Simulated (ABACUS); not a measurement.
**Single-point calculation of SiO₂ (part 1 of 2)**

SiO₂ (Imma, 12 atoms in the cell), computed with Kohn-Sham DFT of a periodic cell, PBE, PseudoDojo NC SR 0.4.1 PBE standard, no spin polarisation (ABACUS 3.10.1).

The structure derives from a Materials Project entry. Some settings of this run were made unusual or wrong on purpose.

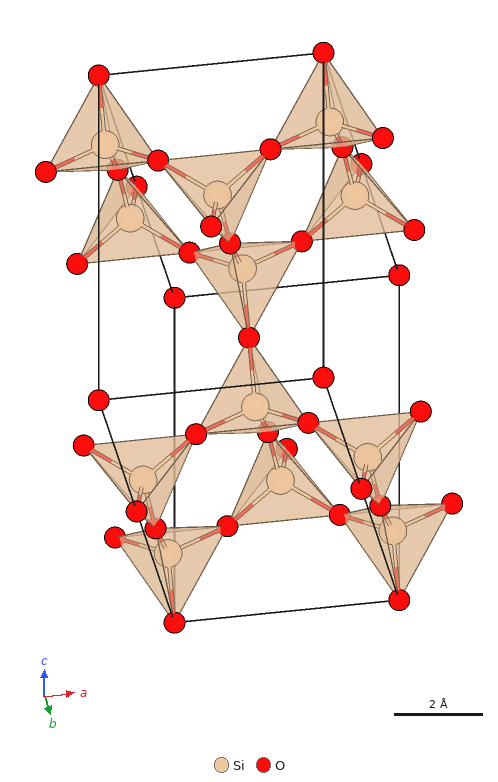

The structure (polyhedral view of the cell 2 times as large as that of the calculation, set on its symmetry axes, seen at an oblique angle; polyhedra are completed across the faces of the cell). An atom can appear more than once, as a periodic image.

### Outcome

```csv
quantity,value
outcome,converged
space group (tolerance 0.01 Å),Imma (74)
electrons treated,64
free energy,−4069.8591 eV
Fermi energy,2.283 eV
gap on the k-point mesh,6.84 eV
pressure,6.45 GPa
largest force (length of the vector),0.595 eV/Å
hardware,"4 threads of Intel Xeon (Sapphire Rapids), 32 GiB of memory available, shared host"
```

### Diagnosis

Some settings of this run were drawn to be unusual or wrong (KPT set to [1, 1, 1] (from [4, 4, 4])). It converged; results that depend on the unusual settings are not reference values. Points of doubt noted for this run: home made orbitals. The mesh needn't hold the band edges, so the true gap of this method can differ.

### Input
```
INPUT_PARAMETERS
suffix              SiO2
calculation         scf
basis_type          lcao
pseudo_dir          ./
orbital_dir         ./
symmetry            1
dft_functional      pbe
ecutwfc             100
pseudo_rcut         7
nspin               1
nbands              39
ks_solver           genelpa
smearing_method     fd
smearing_sigma      0.00367493
scf_thr             1e-07
scf_nmax            80
mixing_type         broyden
mixing_beta         0.7
cal_force           1
cal_stress          1
out_mul             1
```

### File STRU
```
ATOMIC_SPECIES
Si 28.0850 Si.upf
O 15.9990 O.upf

NUMERICAL_ORBITAL
Si_confined-atom_7au_2s2p1d.orb
O_confined-atom_6au_2s2p1d.orb

LATTICE_CONSTANT
1.8897261246

LATTICE_VECTORS
-2.6233364600 4.7767535050 4.4416747250
2.6233364600 -4.7767535050 4.4416747250
2.6233364600 4.7767535050 -4.4416747250

ATOMIC_POSITIONS
Direct

Si
0.0
4
0.2603409800 0.8449448900 0.4153960900 1 1 1
0.0704512000 0.1550551100 0.9153960900 1 1 1
0.7396590200 0.1550551100 0.5846039100 1 1 1
0.9295488000 0.8449448900 0.0846039100 1 1 1

O
0.0
8
0.5000000000 0.0000000000 0.5000000000 1 1 1
0.0000000000 0.0000000000 0.0000000000 1 1 1
0.7931754100 0.0000000000 0.2931754100 1 1 1
0.2068245900 0.5000000000 0.2068245900 1 1 1
0.2068245900 0.0000000000 0.7068245900 1 1 1
0.7931754100 0.5000000000 0.7931754100 1 1 1
0.8693111300 0.1193111300 0.7500000000 1 1 1
0.1306888700 0.8806888700 0.2500000000 1 1 1
```

### File KPT
```
K_POINTS
0
Gamma
1 1 1 0 0 0
```

Launch command:
```bash
OMP_NUM_THREADS=4 abacus > log
```

### Output
```
ABACUS v3.10.1

               Atomic-orbital Based Ab-initio Computation at UStc

 ------------------------------------------------------------------------------------

 READING GENERAL INFORMATION
                           global_out_dir = OUT.SiO2/
                           global_in_card = INPUT
                               pseudo_dir = ./
                              orbital_dir = ./
                                    DSIZE = 1
                                    GSIZE = 1

 READING UNITCELL INFORMATION
                                    ntype = 2
                  lattice constant (Bohr) = 1.88973
              lattice constant (Angstrom) = 1

 READING ATOM TYPE 1
                               atom label = Si
                      L=0, number of zeta = 2
                      L=1, number of zeta = 2
                      L=2, number of zeta = 1
             number of atom for this type = 4

 READING ATOM TYPE 2
                               atom label = O
                      L=0, number of zeta = 2
                      L=1, number of zeta = 2
                      L=2, number of zeta = 1
             number of atom for this type = 8

                        TOTAL ATOM NUMBER = 12
DIRECT COORDINATES
    atom                   x                   y                   z     mag                  vx                  vy                  vz
taud_Si1            0.2603409800        0.8449448900        0.4153960900  0.0000        0.0000000000        0.0000000000        0.0000000000
taud_Si2            0.0704512000        0.1550551100        0.9153960900  0.0000        0.0000000000        0.0000000000        0.0000000000
taud_Si3            0.7396590200        0.1550551100        0.5846039100  0.0000        0.0000000000        0.0000000000        0.0000000000
taud_Si4            0.9295488000        0.8449448900        0.0846039100  0.0000        0.0000000000        0.0000000000        0.0000000000
taud_O1            0.5000000000        0.0000000000        0.5000000000  0.0000        0.0000000000        0.0000000000        0.0000000000
taud_O2            0.0000000000        0.0000000000        0.0000000000  0.0000        0.0000000000        0.0000000000        0.0000000000
taud_O3            0.7931754100        0.0000000000        0.2931754100  0.0000        0.0000000000        0.0000000000        0.0000000000
taud_O4            0.2068245900        0.5000000000        0.2068245900  0.0000        0.0000000000        0.0000000000        0.0000000000
taud_O5            0.2068245900        0.0000000000        0.7068245900  0.0000        0.0000000000        0.0000000000        0.0000000000
taud_O6            0.7931754100        0.5000000000        0.7931754100  0.0000        0.0000000000        0.0000000000        0.0000000000
taud_O7            0.8693111300        0.1193111300        0.7500000000  0.0000        0.0000000000        0.0000000000        0.0000000000
taud_O8            0.1306888700        0.8806888700        0.2500000000  0.0000        0.0000000000        0.0000000000        0.0000000000

                          Volume (Bohr^3) = 1502.42
                             Volume (A^3) = 222.635

 Lattice vectors: (Cartesian coordinate: in unit of a_0)
             -2.62334            +4.77675            +4.44167
             +2.62334            -4.77675            +4.44167
             +2.62334            +4.77675            -4.44167
 Reciprocal vectors: (Cartesian coordinate: in unit of 2 pi/a_0)
                   +0           +0.104674            +0.11257
            +0.190597                  +0            +0.11257
            +0.190597           +0.104674                  +0
 The esolver type has been set to : ksdft_lcao

                PAO radial cut off (Bohr) = 7

 Read in pseudopotential file is Si.upf
                     pseudopotential type = NC
          exchange-correlation functional = PBE
                 nonlocal core correction = 1
                        valence electrons = 4
                                     lmax = 2
                           number of zeta = 2
                     number of projectors = 6
                           L of projector = 0
                           L of projector = 0
                           L of projector = 1
                           L of projector = 1
                           L of projector = 2
                           L of projector = 2
                PAO radial cut off (Bohr) = 7

 Read in pseudopotential file is O.upf
                     pseudopotential type = NC
          exchange-correlation functional = PBE
                 nonlocal core correction = 1
                        valence electrons = 6
                                     lmax = 2
                           number of zeta = 2
                     number of projectors = 5
                           L of projector = 0
                           L of projector = 0
                           L of projector = 1
                           L of projector = 1
                           L of projector = 2
     initial pseudo atomic orbital number = 48

 SETUP THE ELECTRONS NUMBER
            electron number of element Si = 4
      total electron number of element Si = 16
             electron number of element O = 6
       total electron number of element O = 48
            AUTOSET number of electrons:  = 64
                           occupied bands = 32
                                   NLOCAL = 156
                                   NBANDS = 39
                                   NBANDS = 39
                                   NLOCAL = 156

 SETUP THE PLANE WAVE BASIS
 energy cutoff for charge/potential (unit:Ry) = 400
            fft grid for charge/potential = [ 90, 90, 90 ]
                        fft grid division = [ 3, 3, 3 ]
        big fft grid for charge/potential = [ 30, 30, 30 ]
                                     nbxx = 27000
                                     nrxx = 729000

 SETUP PLANE WAVES FOR CHARGE/POTENTIAL
                    number of plane waves = 203107
                         number of sticks = 5509

 PARALLEL PW FOR CHARGE/POTENTIAL
     PROC   COLUMNS(POT)             PW
        1           5509         203107
 --------------- sum -------------------
        1           5509         203107
                            number of |g| = 26698
                                  max |g| = 36.1777
                                  min |g| = 0

----------- Double Check Mixing Parameters Begin ------------
mixing_type: broyden
mixing_beta: 0.7
mixing_gg0: 1
mixing_gg0_min: 0.1
mixing_ndim: 8
----------- Double Check Mixing Parameters End ------------

 LATTICE VECTORS: (CARTESIAN COORDINATE: IN UNIT OF A0)
             -2.62334            +4.77675            +4.44167
             +2.62334            -4.77675            +4.44167
             +2.62334            +4.77675            -4.44167
                       right hand lattice = 1
                                   NORM_A = 7.03049
                                   NORM_B = 7.03049
                                   NORM_C = 7.03049
                           ALPHA (DEGREE) = 136.182
                           BETA  (DEGREE) = 94.4011
                           GAMMA (DEGREE) = 101.638

 The lattice vectors have been changed (STRU_SIMPLE.cif)

(for optimal symmetric configuration:)
                             BRAVAIS TYPE = 9
                     BRAVAIS LATTICE NAME = 09. Orthorhombic I (body-centered)
                                    ibrav = 9
                                    IBRAV = 9
                                  BRAVAIS = BODY CENTERED ORTHORHOMBIC CELL
                       LATTICE CONSTANT A = 5.24667
                                B/A RATIO = 1.69314
                                C/A RATIO = 1.82087
Original cell was already a primitive cell.
                        ROTATION MATRICES = 8
              PURE POINT GROUP OPERATIONS = 4
                   SPACE GROUP OPERATIONS = 8
                                       C2 = 1
                                       C3 = 0
                                       C4 = 0
                                       C6 = 0
                                       S1 = 1
                                       S3 = 0
                                       S4 = 0
                                       S6 = 0
                              POINT GROUP = C_2h
                                       C2 = 3
                                       C3 = 0
                                       C4 = 0
                                       C6 = 0
                                       S1 = 3
                                       S3 = 0
                                       S4 = 0
                                       S6 = 0
               POINT GROUP IN SPACE GROUP = D_2h

 SETUP K-POINTS
                                    nspin = 1
                   Input type of k points = Monkhorst-Pack(Gamma)
                                   nkstot = 1
                       right hand lattice = 1
(for reciprocal lattice: )
                             BRAVAIS TYPE = 10
                     BRAVAIS LATTICE NAME = 10. Orthorhombic F (face-centered)
                                    ibrav = 10
                       right hand lattice = 1
(for k-lattice: )
                             BRAVAIS TYPE = 10
                     BRAVAIS LATTICE NAME = 10. Orthorhombic F (face-centered)
                                    ibrav = 10
                       right hand lattice = 1
                        ROTATION MATRICES = 8
                               nkstot_ibz = 1
K-POINTS REDUCTION ACCORDING TO SYMMETRY
     IBZ    DIRECT_X    DIRECT_Y    DIRECT_Z  WEIGHT  ibz2bz
       1  0.00000000  0.00000000  0.00000000  1.0000       0

                               nkstot now = 1
[... K-POINTS DIRECT COORDINATES: 1 rows ...]

           k-point number in this process = 1
       minimum distributed K point number = 1
[... stars of the k points ...]

[... K-POINTS CARTESIAN COORDINATES: 1 rows ...]

[... K-POINTS DIRECT COORDINATES: 1 rows ...]

 SETUP PLANE WAVES FOR WAVE FUNCTIONS
     energy cutoff for wavefunc (unit:Ry) = 100
              fft grid for wave functions = [ 90, 90, 90 ]
                    number of plane waves = 25369
                         number of sticks = 1375

 PARALLEL PW FOR WAVE FUNCTIONS
     PROC   COLUMNS(POT)             PW
        1           1375          25369
 --------------- sum -------------------
        1           1375          25369

 SET NONLOCAL PSEUDOPOTENTIAL PROJECTORS
 SET NONLOCAL PSEUDOPOTENTIAL PROJECTORS
 max number of nonlocal projetors among all species is 6

 -------------------------------------------
 SELF-CONSISTENT
 -------------------------------------------
```
